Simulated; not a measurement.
C₄HSi₄: single-point calculation (part 2 of 2)

Continued. System: C₄HSi₄ (slab, 9 atoms in the cell). Method: DFT, PBEsol, plane waves, PAW, spin-polarised; cutoff 420 eV, 9×9×1 k-mesh, tetrahedron_uncorrected, collinear spins. The structure derives from an entry of the Crystallography Open Database.

Geometry of the input (Å; fractional positions):
```
3.0806  0.0000  0.0000
0.0000  3.0806  0.0000
0.0000  0.0000  26.6241
C  0.0000  0.5000  0.3193
Si 0.5000  0.5000  0.3602
C  0.5000  0.0000  0.4011
Si 0.0000  0.0000  0.4420
C  0.0000  0.5000  0.4839
Si 0.5000  0.5000  0.5239
C  0.5000  0.0000  0.5658
Si 0.0000  0.0000  0.6042
H  0.0000  0.0000  0.6602
```

What the program printed, continued
```
SCF iter   1: F=—  HF=-3485.212700 eV  |F-HF|=—  |Δ(HF+E_count)|=         —  Δρ=8.90e-3 (↑8.90e-3 ↓7.04e-3)  dr2=1.55e1  dr2_m=4.72e-3  M=-0.208 μB ∫|m|=0.274 μB  β_m=0.65  ethr=3.10e-3  p=0.087 e·Å  D=6.24e-2 V/Å  ΔV_dip=-1.66 eV  dr2_dipole=7.18e0  V_vac-E_F(+/−)=5.11/6.78 eV  ⟨swp⟩=8.4  Hψ=5844  notcnv=0  defer=2
efield: sawtooth ramp at fractional position 0.9697 (kept from the solve that this one continues, or follows in the run), width 0.0400; the density the first Hamiltonian is built on has a dipole p = 0.087 e·Å; the dipole correction subtracts the counter field D = 6.24e-2 V/Å, which shifts the + side's vacuum level by -1.66 eV against the − side's; the planar-averaged density in the ramp window peaks in size at 1.3e-6 e/Å³
preconditioner: auto → none  [metal: no gap  n_scr=16 (ndim 8)  ℏωp=13.4 eV  f_vac=0.564]
SCF iter   2: F=—  HF=-3597.281314 eV  |F-HF|=—  |Δ(HF+E_count)|=    1.12e2  Δρ=9.92e-2 (↑9.48e-2 ↓9.92e-2)  dr2=5.16e3  dr2_m=4.18e-2  M=-0.002 μB ∫|m|=0.014 μB  β_m=0.62  ethr=3.10e-3  p=1.431 e·Å  D=1.02e0 V/Å  ΔV_dip=-27.28 eV  dr2_dipole=4.03e3  V_vac-E_F(+/−)=-5.28/22.00 eV  ⟨swp⟩=18.5  Hψ=14195  notcnv=0  defer=203  κ⁻¹=1.0e0(r=1)
SCF iter   3: F=—  HF=-3486.658406 eV  |F-HF|=—  |Δ(HF+E_count)|=    1.11e2  Δρ=1.80e-2 (↑1.79e-2 ↓1.80e-2)  dr2=4.94e1  dr2_m=2.63e-3  M=-0.320 μB ∫|m|=0.396 μB  β_m=0.85  ethr=3.10e-3  p=0.023 e·Å  D=1.64e-2 V/Å  ΔV_dip=-0.44 eV  dr2_dipole=1.45e1  V_vac-E_F(+/−)=8.30/8.76 eV  ⟨swp⟩=9.2  Hψ=8805  notcnv=0  defer=150  κ⁻¹=1.4e-3(r=2)
SCF iter   4: F=—  HF=-3484.780394 eV  |F-HF|=—  |Δ(HF+E_count)|=    1.88e0  Δρ=2.39e-3 (↑2.39e-3 ↓2.10e-3)  dr2=1.18e-1  dr2_m=7.88e-3  M=-0.420 μB ∫|m|=0.437 μB  β_m=1.20  ethr=3.10e-3  p=0.024 e·Å  D=1.70e-2 V/Å  ΔV_dip=-0.45 eV  dr2_dipole=6.13e-2  V_vac-E_F(+/−)=6.90/7.37 eV  ⟨swp⟩=5.7  Hψ=3181  notcnv=0  defer=188  κ⁻¹=1.6e-5(r=3)
SCF iter   5: F=—  HF=-3484.775627 eV  |F-HF|=—  |Δ(HF+E_count)|=   4.77e-3  Δρ=2.65e-3 (↑2.65e-3 ↓1.85e-3)  dr2=8.43e-2  dr2_m=1.01e-2  M=-0.533 μB ∫|m|=0.547 μB  β_m=1.04  ethr=3.57e-4  p=0.043 e·Å  D=3.06e-2 V/Å  ΔV_dip=-0.81 eV  dr2_dipole=4.60e-2  V_vac-E_F(+/−)=6.51/7.33 eV  ⟨swp⟩=5.0  Hψ=2813  notcnv=0  defer=192  κ⁻¹=4.9e-7(r=4)
SCF iter   6: F=—  HF=-3484.783335 eV  |F-HF|=—  |Δ(HF+E_count)|=   7.71e-3  Δρ=2.78e-3 (↑2.78e-3 ↓1.65e-3)  dr2=7.17e-2  dr2_m=9.70e-3  M=-0.635 μB ∫|m|=0.647 μB  β_m=1.20  ethr=2.56e-4  p=0.052 e·Å  D=3.73e-2 V/Å  ΔV_dip=-0.99 eV  dr2_dipole=2.12e-2  V_vac-E_F(+/−)=6.26/7.26 eV  ⟨swp⟩=1.9  Hψ=1328  notcnv=0  defer=180  κ⁻¹=3.5e-8(r=5)
SCF iter   7: F=—  HF=-3484.789527 eV  |F-HF|=—  |Δ(HF+E_count)|=   6.19e-3  Δρ=2.49e-3 (↑2.49e-3 ↓1.35e-3)  dr2=6.46e-2  dr2_m=6.85e-3  M=-0.689 μB ∫|m|=0.700 μB  β_m=1.20  ethr=2.17e-4  p=0.057 e·Å  D=4.07e-2 V/Å  ΔV_dip=-1.08 eV  dr2_dipole=1.44e-2  V_vac-E_F(+/−)=6.10/7.20 eV  ⟨swp⟩=1.7  Hψ=1183  notcnv=0  defer=179  κ⁻¹=9.7e-9(r=6)
SCF iter   8: F=—  HF=-3484.792896 eV  |F-HF|=—  |Δ(HF+E_count)|=   3.37e-3  Δρ=1.54e-3 (↑1.54e-3 ↓9.06e-4)  dr2=4.49e-2  dr2_m=2.54e-3  M=-0.743 μB ∫|m|=0.757 μB  β_m=1.20  ethr=1.96e-4  p=0.067 e·Å  D=4.77e-2 V/Å  ΔV_dip=-1.27 eV  dr2_dipole=2.23e-2  V_vac-E_F(+/−)=5.75/7.03 eV  ⟨swp⟩=2.9  Hψ=1494  notcnv=0  defer=185  κ⁻¹=2.8e-9(r=7)
SCF iter   9: F=—  HF=-3484.789265 eV  |F-HF|=—  |Δ(HF+E_count)|=   3.63e-3  Δρ=6.06e-4 (↑3.06e-4 ↓6.06e-4)  dr2=1.80e-2  dr2_m=2.61e-4  M=-0.861 μB ∫|m|=0.885 μB  β_m=1.20  ethr=1.36e-4  p=0.094 e·Å  D=6.72e-2 V/Å  ΔV_dip=-1.79 eV  dr2_dipole=1.05e-2  V_vac-E_F(+/−)=4.94/6.73 eV  ⟨swp⟩=4.6  Hψ=2770  notcnv=0  defer=186  κ⁻¹=2.5e-9(r=8)
SCF iter  10: F=—  HF=-3484.789298 eV  |F-HF|=—  |Δ(HF+E_count)|=   3.23e-5  Δρ=3.21e-4 (↑3.21e-4 ↓2.40e-4)  dr2=1.67e-2  dr2_m=5.78e-5  M=-0.824 μB ∫|m|=0.846 μB  β_m=1.20  ethr=5.44e-5  p=0.096 e·Å  D=6.91e-2 V/Å  ΔV_dip=-1.84 eV  dr2_dipole=1.15e-2  V_vac-E_F(+/−)=4.94/6.79 eV  ⟨swp⟩=2.6  Hψ=1561  notcnv=0  defer=184  κ⁻¹=4.1e-9(r=8)
SCF iter  11: F=—  HF=-3484.788073 eV  |F-HF|=—  |Δ(HF+E_count)|=   1.22e-3  Δρ=3.08e-4 (↑1.90e-4 ↓3.08e-4)  dr2=1.28e-2  dr2_m=5.03e-5  M=-0.849 μB ∫|m|=0.872 μB  β_m=1.20  ethr=5.05e-5  p=0.103 e·Å  D=7.36e-2 V/Å  ΔV_dip=-1.96 eV  dr2_dipole=8.50e-3  V_vac-E_F(+/−)=4.77/6.73 eV  ⟨swp⟩=2.6  Hψ=1380  notcnv=0  defer=183  κ⁻¹=1.2e-7(r=8)
SCF iter  12: F=—  HF=-3484.784090 eV  |F-HF|=—  |Δ(HF+E_count)|=   3.98e-3  Δρ=4.78e-4 (↑2.22e-4 ↓4.78e-4)  dr2=9.24e-4  dr2_m=1.83e-4  M=-0.835 μB ∫|m|=0.855 μB  β_m=1.20  ethr=3.89e-5  p=0.150 e·Å  D=1.07e-1 V/Å  ΔV_dip=-2.86 eV  dr2_dipole=3.08e-4  V_vac-E_F(+/−)=3.88/6.74 eV  ⟨swp⟩=6.6  Hψ=2618  notcnv=0  defer=195  κ⁻¹=6.9e-5(r=8)
SCF iter  13: F=—  HF=-3484.784604 eV  |F-HF|=—  |Δ(HF+E_count)|=   5.15e-4  Δρ=9.33e-5 (↑8.85e-5 ↓9.33e-5)  dr2=2.13e-4  dr2_m=4.14e-6  M=-0.860 μB ∫|m|=0.882 μB  β_m=1.20  ethr=2.80e-6  p=0.151 e·Å  D=1.08e-1 V/Å  ΔV_dip=-2.88 eV  dr2_dipole=5.84e-7  V_vac-E_F(+/−)=3.83/6.71 eV  ⟨swp⟩=5.0  Hψ=2780  notcnv=0  defer=194  κ⁻¹=9.1e-5(r=8)
SCF iter  14: F=—  HF=-3484.784720 eV  |F-HF|=—  |Δ(HF+E_count)|=   1.15e-4  Δρ=5.37e-5 (↑3.57e-5 ↓5.37e-5)  dr2=3.64e-5  dr2_m=7.19e-7  M=-0.853 μB ∫|m|=0.875 μB  β_m=1.20  ethr=6.46e-7  p=0.156 e·Å  D=1.12e-1 V/Å  ΔV_dip=-2.98 eV  dr2_dipole=1.67e-5  V_vac-E_F(+/−)=3.73/6.72 eV  ⟨swp⟩=6.1  Hψ=2576  notcnv=0  defer=197  κ⁻¹=1.5e-4(r=8)
SCF iter  15: F=—  HF=-3484.784751 eV  |F-HF|=—  |Δ(HF+E_count)|=   3.10e-5  Δρ=3.75e-5 (↑2.01e-5 ↓3.75e-5)  dr2=1.33e-5  dr2_m=9.68e-7  M=-0.857 μB ∫|m|=0.879 μB  β_m=1.20  ethr=1.10e-7  p=0.158 e·Å  D=1.13e-1 V/Å  ΔV_dip=-3.01 eV  dr2_dipole=4.16e-6  V_vac-E_F(+/−)=3.71/6.72 eV  ⟨swp⟩=5.8  Hψ=2892  notcnv=0  defer=203  κ⁻¹=1.1e-4(r=8)
SCF iter  16: F=—  HF=-3484.784755 eV  |F-HF|=—  |Δ(HF+E_count)|=   4.34e-6  Δρ=7.01e-6 (↑6.82e-6 ↓7.01e-6)  dr2=5.55e-7  dr2_m=4.09e-9  M=-0.854 μB ∫|m|=0.876 μB  β_m=1.20  ethr=4.04e-8  p=0.158 e·Å  D=1.13e-1 V/Å  ΔV_dip=-3.01 eV  dr2_dipole=8.56e-8  V_vac-E_F(+/−)=3.71/6.72 eV  ⟨swp⟩=5.7  Hψ=2473  notcnv=0  defer=194  κ⁻¹=1.5e-5(r=8)
SCF iter  17: F=—  HF=-3484.784757 eV  |F-HF|=—  |Δ(HF+E_count)|=   1.82e-6  Δρ=3.17e-6 (↑2.53e-6 ↓3.17e-6)  dr2=2.93e-7  dr2_m=1.84e-9  M=-0.854 μB ∫|m|=0.877 μB  β_m=1.20  ethr=1.68e-9  p=0.158 e·Å  D=1.13e-1 V/Å  ΔV_dip=-3.01 eV  dr2_dipole=9.13e-8  V_vac-E_F(+/−)=3.71/6.72 eV  ⟨swp⟩=7.9  Hψ=3232  notcnv=0  defer=210  κ⁻¹=8.0e-6(r=8)
iter 18 met the thresholds in force, and the SCF goes on: an eigenvalue changes by 34.46 meV, over its tolerance of 10.00 meV (output.eigenvalues, Limitations)
SCF iter  18: F=-3484.784757 eV  HF=-3484.784757 eV  |F-HF|=6.42e-8  |Δ(HF+E_count)|=   1.96e-7  Δρ=1.45e-6 (↑1.34e-6 ↓1.45e-6)  dr2=1.41e-8  dr2_m=1.33e-10  M=-0.854 μB ∫|m|=0.876 μB  β_m=1.20  ethr=3.03e-10  p=0.158 e·Å  D=1.13e-1 V/Å  ΔV_dip=-3.01 eV  dr2_dipole=8.89e-11  V_vac-E_F(+/−)=3.71/6.72 eV  ⟨swp⟩=14.2  Hψ=10306  notcnv=0  κ⁻¹=1.4e-6(r=8)
iter 19 met the thresholds in force, and the SCF goes on: an eigenvalue changes by 32.78 meV, over its tolerance of 10.00 meV (output.eigenvalues, Limitations)
SCF iter  19: F=-3484.784757 eV  HF=-3484.784757 eV  |F-HF|=2.72e-8  |Δ(HF+E_count)|=   4.04e-8  Δρ=7.54e-7 (↑7.02e-7 ↓7.54e-7)  dr2=3.47e-9  dr2_m=4.17e-11  M=-0.854 μB ∫|m|=0.876 μB  β_m=1.20  ethr=4.27e-11  p=0.158 e·Å  D=1.13e-1 V/Å  ΔV_dip=-3.01 eV  dr2_dipole=2.12e-11  V_vac-E_F(+/−)=3.71/6.72 eV  ⟨swp⟩=2.1  Hψ=4654  notcnv=0  κ⁻¹=1.3e-7(r=8)
iter 20 met the thresholds in force, and the SCF goes on: an eigenvalue changes by 12.47 meV, over its tolerance of 10.00 meV (output.eigenvalues, Limitations)
SCF iter  20: F=-3484.784757 eV  HF=-3484.784757 eV  |F-HF|=1.23e-9  |Δ(HF+E_count)|=   2.63e-8  Δρ=3.32e-7 (↑3.32e-7 ↓3.21e-7)  dr2=9.10e-10  dr2_m=9.15e-11  M=-0.854 μB ∫|m|=0.876 μB  β_m=1.00  ethr=1.05e-11  p=0.158 e·Å  D=1.13e-1 V/Å  ΔV_dip=-3.01 eV  dr2_dipole=2.93e-10  V_vac-E_F(+/−)=3.71/6.72 eV  ⟨swp⟩=1.9  Hψ=4738  notcnv=0
Mixer restart at iter 20: flushing history
SCF iter  21: F=-3484.784756 eV  HF=-3484.784757 eV  |F-HF|=6.13e-7  |Δ(HF+E_count)|=   2.14e-8  Δρ=1.53e-6 (↑1.53e-6 ↓1.08e-6)  dr2=4.20e-7  dr2_m=3.32e-10  M=-0.854 μB ∫|m|=0.876 μB  β_m=1.00  ethr=2.76e-12  p=0.158 e·Å  D=1.13e-1 V/Å  ΔV_dip=-3.01 eV  dr2_dipole=2.01e-7  V_vac-E_F(+/−)=3.71/6.72 eV  ⟨swp⟩=6.1  Hψ=3413  notcnv=0  defer=184  κ⁻¹=1.0e0(r=1)
SCF iter  22: F=-3484.784757 eV  HF=-3484.784757 eV  |F-HF|=3.03e-9  |Δ(HF+E_count)|=   1.91e-8  Δρ=2.21e-7 (↑2.21e-7 ↓1.59e-7)  dr2=2.46e-9  dr2_m=4.51e-11  M=-0.854 μB ∫|m|=0.876 μB  ethr=2.76e-12  p=0.158 e·Å  D=1.13e-1 V/Å  ΔV_dip=-3.01 eV  dr2_dipole=6.82e-10  V_vac-E_F(+/−)=3.71/6.72 eV  ⟨swp⟩=1.0  Hψ=4616  notcnv=0
SCF 2 converged in 22 iterations: F = -3484.784757 eV  dr2 = 2.46e-9
  greatest PAW one-centre occupation: 0.716 electrons in one spin orbital (limit 2), on the C atom at site 0 (counted from 0), in its partial waves of l = 0
The result is that of the SCF that stage 1 started: 0.076 eV lower in free energy than the state whose close was followed first; 23 iterations were spent on what was left
SCF converged after 22 iterations
Stability not told: one more pass did not bear out a value that the check read (along that value's direction the trial steps together read 4.2e-1, that pass 5.3e-1); the value that it reports is 4.2e-1: no lower mode is shown, and none is ruled out
an eigenvalue changed by more than its tolerance at an iteration that met the thresholds in force, so the SCF went on 3 times, its first undamped step at iteration 20: the last check found none over its tolerance
Magnetization: -0.8542 μB (16.0729 up, 16.9271 down)
Absolute magnetization: 0.8768 μB (∫|ρ↑−ρ↓|, with the PAW one-centre terms)
Spin contamination: 0.0544 ħ² per cell (⟨S²⟩ above its minimum at these occupations)
Per-site moments (μB) at R_I (Å): [(-0.4097190818763673, 0.7781758736129973), (-0.01603771791889992, 0.7781758736129973), (-0.048610248032322244, 0.7781758742470704), (-0.005841293154062872, 0.7781758742470704), (-0.0052305383871179625, 0.7728568951695235), (-0.0006364217897829452, 0.7728568951695235), (-0.001246230211378804, 0.7625605946275064), (-0.0004372763212121503, 0.6147625770442785), (-0.0003923245775232365, 0.6147625770442785)]
Free energy (F): -3484.784757 eV
Harris-Foulkes:  -3484.784757 eV  (|F-HF|=3.03e-9)
Internal energy: -3484.784757 eV  (E = F + TS)
E sigma→0 (E₀):  -3484.784757 eV
Fermi energy:    0.092824 eV
Dipole field:    D = 0.113142 V/Å  (p = 0.157985 e·Å, saw-weighted, corrected)
Work function:   Φ+ = 3.7058 eV   Φ− = 6.7181 eV
Levels:          The Fermi level and band energies are counted from a zero that moves with the ramp; work functions are not
--- Per-component energies (eV) ---
  E_band       = -215.398207
  E_kinetic    = 539.495505
  E_local      = -20205.694486  (includes V_loc(G=0)·N_el)
  E_nonlocal   = 210.583538
  E_hartree    = 9856.995163
  E_xc         = -420.935677
  E_vxc        = -439.566813  (∫ρ·V_xc dr)
  E_paw        = -2376.654401  (= ΣΔE_a)
  E_vpaw       = -36.329286  (= ΣTr[D̂ρ^β])
  E_aug_tail   = -0.001120  (compensation charges beyond the density's cutoff)
  E_efield     = 0.008937  (sawtooth field / dipole correction)
  E_vefield    = 2.124389  (∫n·V_field dr)
  E_ewald      = 8911.207138
  E_core_change = 0.210645  (= ΣΔE_core)
  E_smearing   = 0.000000  (= −TS)
  E_closure    = -0.000000  (closes the sum)
  Σ components = -3484.784757   (vs F -3484.784757, Δ=0.00e0)
--- Forces (eV/Å), atoms counted from 1 ---
  atom   1  C      0.00000000     0.00000000     2.12956882
  atom   2  Si     0.00000000     0.00000000    -2.47761462
  atom   3  C      0.00000000     0.00000000     0.75500204
  atom   4  Si     0.00000000     0.00000000    -0.36560605
  atom   5  C      0.00000000     0.00000000    -0.06735270
  atom   6  Si     0.00000000     0.00000000     0.09304710
  atom   7  C      0.00000000     0.00000000    -0.00500821
  atom   8  Si     0.00000000     0.00000000    -0.06498774
  atom   9  H      0.00000000     0.00000000     0.00294897
  max |Σ_I F_I| component: 2.40e-6 eV/Å
--- Band table (eV; the first three rows and the last of 50) ---
  k-point 0 ↑: bands = ["-16.2558", "-15.0492", "-13.3861", "-10.7670", "-8.9350", "-6.4679", "-4.3847", "-4.2880", "-4.0683", "-3.2787", "-3.0688", "-2.4849", "-2.1228", "-1.8200", "-0.3355", "-0.0397", "0.7789", "1.7497", "1.8746", "2.8530", "3.4910", "3.9359", "4.3444", "4.7907", "5.1213", "5.5480"]
  k-point 1 ↑: bands = ["-16.0992", "-14.9025", "-13.2649", "-10.6988", "-8.8356", "-6.5288", "-5.0995", "-4.4023", "-4.1820", "-3.8691", "-3.1902", "-2.6045", "-2.2247", "-2.0742", "-0.3256", "0.0793", "1.1286", "1.5353", "1.8739", "3.2199", "3.6427", "4.3986", "4.5066", "4.7941", "5.2969", "6.1320"]
  k-point 2 ↑: bands = ["-15.6372", "-14.4765", "-12.9402", "-10.5861", "-8.5897", "-7.2875", "-6.1482", "-5.4094", "-4.7097", "-3.8829", "-3.2392", "-2.9497", "-2.5986", "-1.9619", "-0.3162", "-0.0533", "0.7276", "1.0723", "2.2087", "3.4870", "3.8937", "4.8268", "5.3781", "6.0846", "6.2495", "6.3779"]
  k-point 24 ↓: bands = ["-12.1313", "-11.6161", "-11.1900", "-9.5213", "-8.7364", "-8.4448", "-8.0954", "-7.4138", "-6.0396", "-5.7626", "-4.9738", "-4.9412", "-4.8163", "-4.4108", "-3.7688", "-2.1035", "-1.4653", "-1.0037", "1.4412", "2.3550", "3.5748", "3.8939", "4.3545", "4.6159", "5.6078", "6.0988"]
```

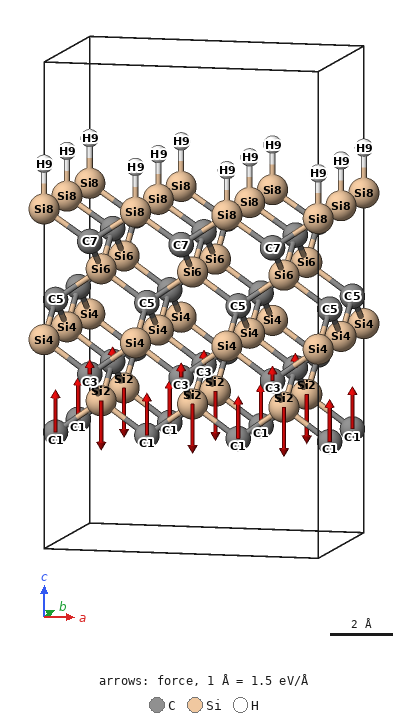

Figure 1. Forces on the atoms as red arrows (ball-and-stick view of the 3 × 2 repeat of the cell, with the vacuum cut short, seen slightly off an axis; atoms are numbered from 1 in the order of the input); the smallest are left out. The largest act on Si2 (2.48 eV/Å); C1 (2.13 eV/Å); C3 (0.76 eV/Å). The geometry is not a stationary point of this energy.

Key numbers

- outcome: converged
- electrons treated: 33
- free energy: −3484.7848 eV
- Fermi energy: 0.093 eV
- gap on the k-point mesh: none (metallic)
- net moment of the cell: −0.85 μB
- integrated absolute moment: 0.88 μB
- largest force (length of the vector): 2.478 eV/Å
- wall time: 2.2 min (CPU time 4.1 min)
- peak memory: 0.71 GiB

Notes

Settings noted for this run: scf.occupations.width removed; scf.occupations.method set to tetrahedron_uncorrected (from gaussian). The electronic state found may not be the lowest one. Notes on the run: a screening estimate came out negative during mixing; no lower state was ruled out.

Hardware: 2 threads of Intel Xeon 6975P-C (Granite Rapids). The host was shared, and the program was a development build.
